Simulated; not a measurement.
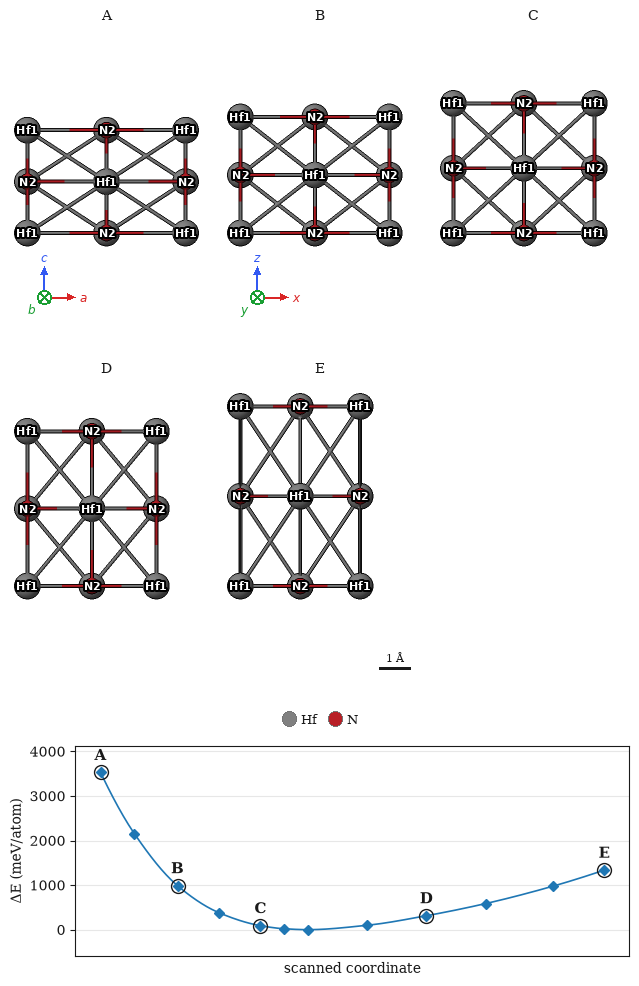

A scan of a crystal of HfN (Fm-3m) along one coordinate. x, y and z are the Cartesian axes of the input. A ball-and-stick model of the conventional cell (4 times the calculation's cell), seen along the b axis. Lengths and directions refer to the drawn axes.

All numbers below come from an electronic-structure code, DFT PBEsol, scalar-relativistic, plane waves, PAW. Set-up: plane-wave cutoff 420 eV; k-point mesh 20 × 20 × 20; occupations gaussian; smearing width 0.15 eV; no spin polarisation. Energies (free energies at the smearing named) are counted from the cell as listed in its source, which wasn't relaxed.

Question: Which coordinate changes from frame to frame?

Answer: The ratio of the cell's length along z to its lengths across, counted as 1 for the reference, is changed at fixed volume (a tetragonal or Bain path), with the atoms kept at their fractional coordinates. In the frames the relative ratio is 0.65 (A), 0.78 (B), 0.92 (C), 1.20 (D), 1.50 (E). Of the computed points the lowest is at the relative ratio 1.00, 0 meV/atom. The end points stand at 3527 meV/atom (0.65) and 1334 meV/atom (1.50). The unrelaxed reference is under a pressure of −3.0 GPa. The distortion takes the space group from Fm-3m to I4/mmm. At the relative ratio 1.50 the cell of the drawing goes a 4.518 → 3.947 Å, b 4.518 → 3.947 Å, c 4.518 → 5.920 Å.

Run times: 12 of the runs behind this (PBEsol single point; inputs of 2 atoms) took 8.5 to 23 s of wall time each (median 16 s), on one thread of Arm Neoverse V1. Launch command: `dft run input.yaml --threads 1 --pin off --max-ram 2560MiB --backend cpu --events-out ev --progress --plain --runs-dir out`. The hosts were shared with other jobs. The program was a development build.
